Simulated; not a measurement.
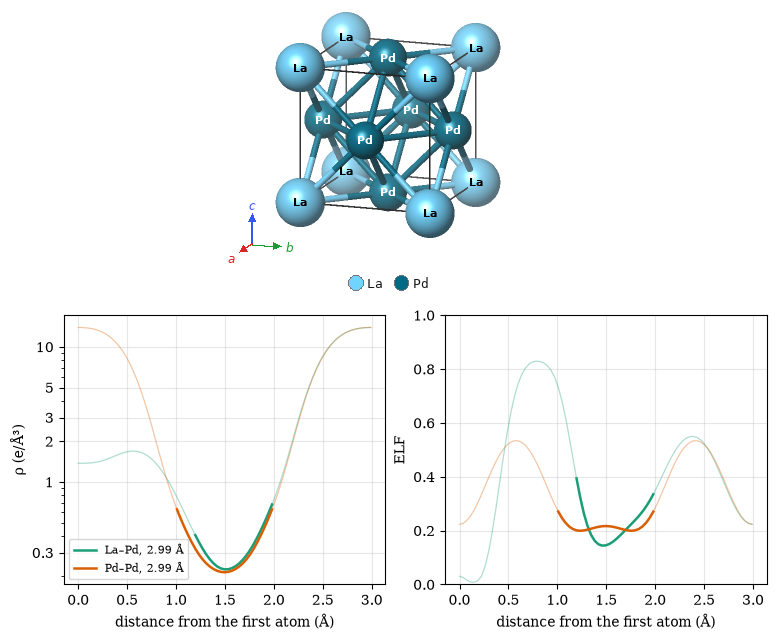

*LaPd3. Valence pseudo-density and ELF along straight lines between neighbouring atoms. Thin, pale parts lie inside the atomic spheres. The structure is drawn too.*

Space group P4/mmm; changed on purpose from its base cell (zz strain of +1 %, PAW files); computed pressure about −7 GPa in this cell; computed without spin polarisation.

Computed with DFT, PBEsol, PAW with the program's default frozen-core files, scalar-relativistic.

The density is the valence pseudo-density of a PAW calculation; it isn't the true density close to the nuclei.

Compare the contacts.

Answer. La–Pd (2.99 Å): ρ is about 0.23 e/Å³ halfway; the ELF is about 0.15 at the midpoint (no shared electron pair shows on this line).
Pd–Pd (2.99 Å): ρ at the midpoint is about 0.21 e/Å³; the ELF is about 0.20 at the midpoint (no shared electron pair shows on this line).

Cost: the run behind this (4 atoms in its input) took 21 s of wall time on one thread of Arm Neoverse V1, with a peak memory of 0.52 GiB. The host was shared, so the time is rough. The program was a development build.
